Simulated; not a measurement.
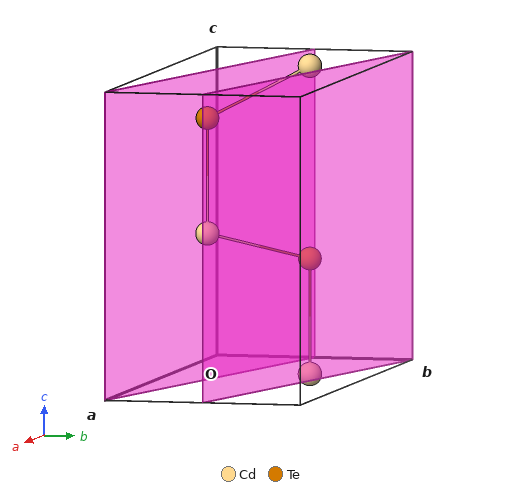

Crystal: CdTe, coordinates from a relaxation with DFT r2SCAN, scalar-relativistic, plane waves, PAW; the starting structure was generated, so it need not be a known form of this composition. Every member of one family of equally spaced planes, hx + ky + lz = a whole number, that cuts the unit cell is shaded (one member passes through the origin O, touching the cell only at an edge or corner). Geometry calculated from the standardised cell; symmetry tolerance 0.002 Å.

a = 4.634 Å, b = 4.634 Å, c = 7.594 Å, α = 90.00°, β = 90.00°, γ = 120.00°.

> Index the planes.

(1 2 0), in four indices (1 2 −3 0); the opposite sign names the same planes. The member next to the origin meets the axes a at 1, b at 1/2, c never.

> What is the spacing?

d = 1.517 Å.

> Which atoms of the cell lie in these planes (within 0.03 Å)?

No atom.

Run time: the r2SCAN cell relaxation behind this (4 atoms in its input) took 97 s on one thread of Arm Neoverse V2, with a peak memory of 0.78 GiB. The host was shared with other jobs. The program was a development build.
